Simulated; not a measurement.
BeSO4 (space group I-4, No. 82). Coordinates: a calculation's input that goes back to an entry of the Crystallography Open Database (an earlier step may have relaxed or displaced it).

```xyz
12
Lattice="4.4928 0.0000 0.0000 0.0000 4.4928 0.0000 0.0000 0.0000 6.9151" Properties=species:S:1:pos:R:3 pbc="T T T"
Be    0.0000    2.2464    1.7288
S     0.0000    0.0000    0.0000
O     3.8763    1.0491    0.8299
O     3.2955    2.8629    2.6276
O     0.6165    3.4438    0.8299
O     1.1973    1.6299    2.6276
Be    2.2464    0.0000    5.1863
S     2.2464    2.2464    3.4576
O     1.6299    3.2955    4.2875
O     1.0491    0.6165    6.0852
O     2.8629    1.1973    4.2875
O     3.4438    3.8763    6.0852
```

Describe how the polyhedra about Be and S are linked (bonds: Be–O below 1.8 Å and O–S below 1.7 Å).

Be: BeO4 tetrahedron, sharing corners with four neighbours; S: SO4 tetrahedron, sharing corners with four neighbours.

They form a three-dimensional framework of corner-sharing tetrahedra.

Qⁿ labels: Be Q⁴; S Q⁴.

Centre to centre across a shared corner: 2.83 Å.

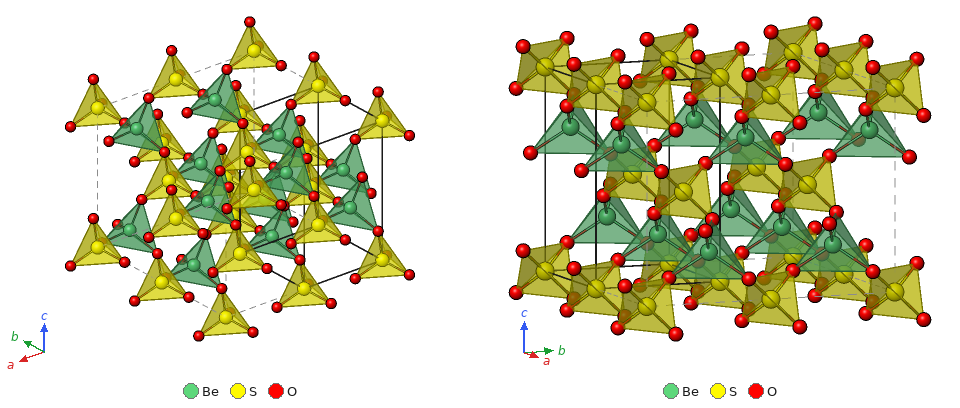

Polyhedra are drawn about Be and S (bonds: Be–O below 1.8 Å and O–S below 1.7 Å); other atoms are plain spheres. Two views of the same piece.

Timing: the r2SCAN single point behind this (6 atoms in its input) took 3.3 min (wall time) on one thread of Arm Neoverse V2. Launch command: `dft run input.yaml --threads 1 --pin off --max-ram 2560MiB --backend cpu --events-out ev --progress --plain --runs-dir out`. The host was shared with other jobs. The program was a development build.
